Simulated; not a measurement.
A point defect in HfO2. A set of calculations on one system.

Supercell: a = 8.74 Å, b = 8.74 Å, c = 8.74 Å, α = 108.93°, β = 107.56°, γ = 111.95°.

These are results of DFT PBE, scalar-relativistic, plane waves, PAW, not measurements.

Core electrons are frozen (PAW), so the maps are meaningful between the atoms, not at the nuclei.

### 1. The defect

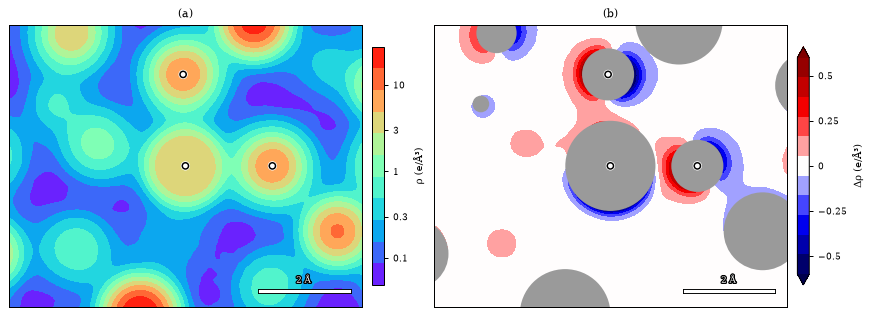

A point defect in HfO2, in a 48-site supercell (relaxed): (a) valence pseudo-density and (b) its difference from the perfect crystal, on a plane through the defect site (centre) and two of its neighbours; periodic copies of the defect may show near the edges. Circles mark nuclei; grey discs cover the cores in (b).

Host space group P2_12_12; k mesh 2×2×2, Gaussian smearing of 0.05 eV; spin-polarised. The host cell comes from a database of computed structures, not from a measurement. Periodic copies of the defect are only 8.7 Å apart, so its states may overlap. The defect started at one place with small seeded moments; other sites and spin states weren't tried.

**Which defect is it: interstitial H, interstitial Li or Ta on a hafnium site?**

Ta on a hafnium site: the site holds an atom whose density differs from that of its host twins. Counted by group (filled d shells left out), the cell holds 1 valence electron more than the perfect one.

### 2. Spin

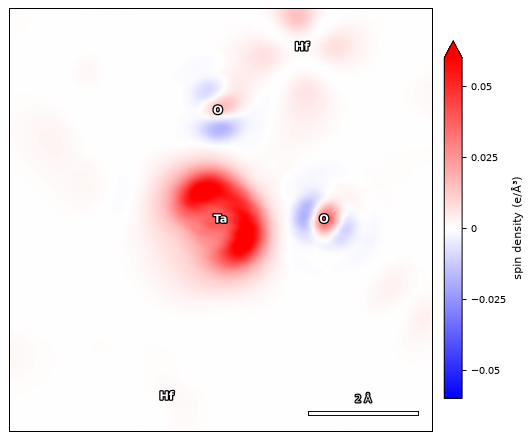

Ta on a hafnium site in HfO2 (48-site supercell, relaxed). Spin density (up less down): a map on a plane through the defect site (centre) and two of its neighbours; periodic copies of the defect may show near the edges.

**What does the spin density show?**

The supercell carries 1.0 μB.
The unpaired spin is localised: about 80 % of it stands above the even share that like atoms far from the site hold, and about 65 % lies on the eight atoms within 2.2 Å of the site, out of 48. The largest shares are on the Ta atom at the site (40 %), one O atom 2.0 Å from the site (under 10 %), one O atom 3.2 Å from the site (under 10 %) and one Hf atom 3.5 Å from the site (under 10 %).
Shares are sums over atomic cells sized by the Bader volumes, so neighbours' cells catch the tails of the central atom's orbitals, and their own moments can be near zero or opposite.

### 3. States near the Fermi level

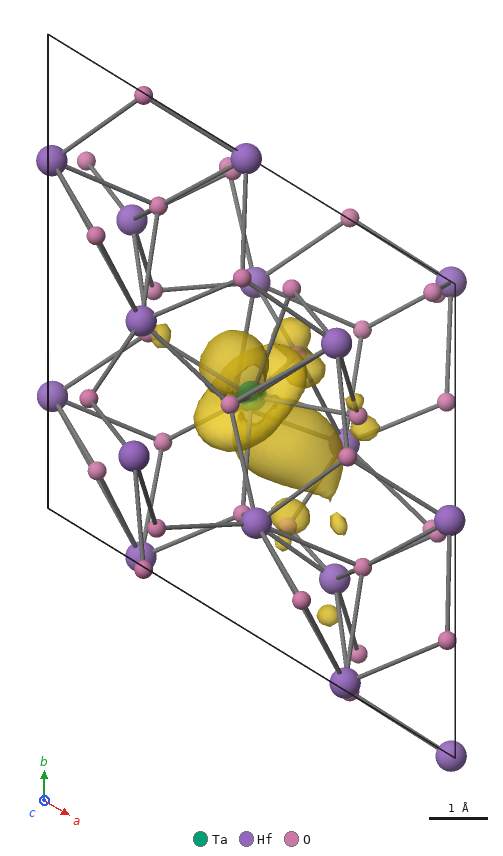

Ta on a hafnium site in HfO2 (48-site supercell, relaxed). Density of the Kohn–Sham states between −0.29 and −0.08 eV from the Fermi level (set midway between the highest filled and lowest empty level), scaled to one electron: yellow surface at 0.03 1/Å³, in the supercell (defect at the centre) seen along the c axis.

**Describe this state.**

The state is localised: about 75 % of it stands above the even share that like atoms far from the site hold, and about 65 % lies on the eight atoms within 2.2 Å of the site, out of 48. The largest shares are on the Ta atom at the site (35 %), one O atom 2.0 Å from the site (10 %), one O atom 3.2 Å from the site (under 10 %) and one O atom 2.1 Å from the site (under 10 %).
Shares are sums over atomic cells sized by the Bader volumes.
Projected on a minimal set of atomic orbitals, a measure other than the cells, its character is Ta 5d (50 %), Hf 5d (30 %) and O 2p (15 %).
The window holds 1 spin-orbital, filled, all of one spin.
The perfect supercell's gap on this k mesh is 3.9 eV (semilocal functionals narrow gaps, and a coarse mesh can miss the band edges).

### 4. Changing the charge

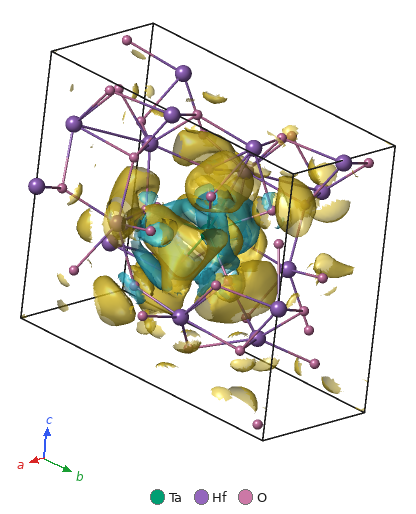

Ta on a hafnium site in HfO2 (48-site supercell, charge +1 at the neutral defect's positions). Change of density from the neutral defect, for each electron removed, positive where density is lost: yellow surfaces at +0.004 and cyan ones at −0.004 1/Å³, in the supercell (defect at the centre) seen slightly off an axis (the regions close to the nuclei are left out). Cores are masked to 1.0 Å (Ta), 1.0 Å (Hf) and 0.6 Å (O).

Host space group P2_12_12; k mesh 2×2×2, Gaussian smearing of 0.05 eV; spin-polarised; the charge is compensated by a uniform background, with no correction for the cell's size. The host cell comes from a database of computed structures, not from a measurement. Periodic copies of the defect are only 8.7 Å apart, so its states may overlap. The defect started at one place with small seeded moments; other sites and spin states weren't tried.

**Where does the charge come from or go?**

The map is the change of the whole density, so it holds the host's screening as well as the carrier: about 30 % of it stands above the even share that like atoms far from the site hold, and about 35 % lies on the eight atoms within 2.2 Å of the site, out of 48. The largest shares are on the Ta atom at the site (15 %) and one O atom 2.0 Å from the site (under 10 %).
Shares are sums over atomic cells sized by the Bader volumes.
The moment goes from 1.0 to 0.0 μB.
The moment changes by about one μB, so the electron removed is of one spin; this alone doesn't say whether it belongs to the defect or to a host band.

Time and hardware: 5 timed runs behind this (inputs of 48 atoms) took 41 s to 26 min of wall time each (median 8 min), on 4 threads of Arm Neoverse N1. Launch command: `dft run input.yaml --threads 4 --pin off --max-ram 10240MiB --backend cpu --events-out ev --progress --plain --runs-dir out`. The machines were shared, and the program was a development build.
